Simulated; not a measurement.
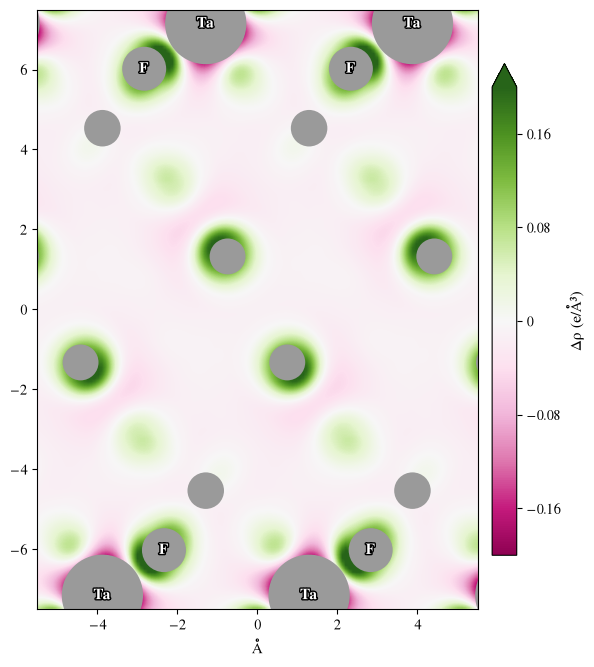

The picture shows: LiTaF₆. Density of the crystal less the sum of free-atom densities: a map on the (101̄) plane of the conventional cell, with grey discs over the atomic cores. Cores are masked to 0.8 Å (Li), 1.0 Å (Ta) and 0.6 Å (F).

Space group R-3; the calculation finds a residual pressure of about 4 GPa at this fixed cell. The cell comes from a database of computed structures, not from a measurement.

Computed with DFT PBE, scalar-relativistic, plane waves, PAW.

Core electrons are frozen (PAW), so the fields are smoothed inside the atomic spheres.

```xyz
24
Lattice="5.1693 0.0000 0.0000 -2.5847 4.4768 0.0000 0.0000 0.0000 13.5780" Properties=species:S:1:pos:R:3 pbc="T T T"
Li    2.5847    1.4922   11.3150
Li    0.0000    0.0000    6.7890
Li    0.0000    2.9845    2.2630
Ta    2.5847    1.4922    4.5260
Ta    0.0000    2.9845    9.0520
Ta    0.0000    0.0000    0.0000
F     3.6296    0.2583   12.4738
F     1.0449    1.7506    3.4218
F    -1.5397    3.2428    7.9479
F     0.9936    1.2043   12.4738
F     3.5783    2.6965    3.4218
F     0.9936    4.1888    7.9479
F     3.1308    3.0142   12.4738
F     3.1308    0.0296    3.4218
F     0.5462    1.5219    7.9479
F     4.1244    1.2339    5.6301
F     1.5397    2.7262   10.1562
F    -1.0449    4.2185    1.1042
F     1.5910    0.2880    5.6301
F    -0.9936    1.7802   10.1562
F     1.5911    3.2725    1.1042
F     2.0385    2.9549    5.6301
F    -0.5461    4.4471   10.1562
F    -0.5462    1.4626    1.1042
```

> Read the map: where is density gained and where lost?

F–Ta (1.91 Å): Δρ is +0.03 e/Å³ at the midpoint (inside or at the edge of a masked core, so read it with care). F–Li (1.99 Å): Δρ is +0.03 e/Å³ at the midpoint (close to a masked core, so read it with care) (this contact isn't in the plane drawn). Over the whole cell, outside the masked cores, the largest gain lies at the edge of the masked core of F, and the largest loss lies at the edge of the masked core of Ta. The rearranged charge, half the integral of |Δρ|, is about 0.21 e an atom. Bader charges: Li +0.92, Ta +3.20 and F −0.69 e.

> Metal or insulator at this level?

It is gapped, with a Kohn–Sham gap of 6.5 eV on the k-point mesh.

Timing: the run behind this (8 atoms in its input) took 2.5 min (wall time) on one thread of Arm Neoverse V1, with a peak memory of 0.96 GiB. Launch command: `dft run input.yaml --threads 1 --pin off --max-ram 3072MiB --backend cpu --events-out ev --progress --plain --runs-dir out`. The host was shared, and the program was a development build.
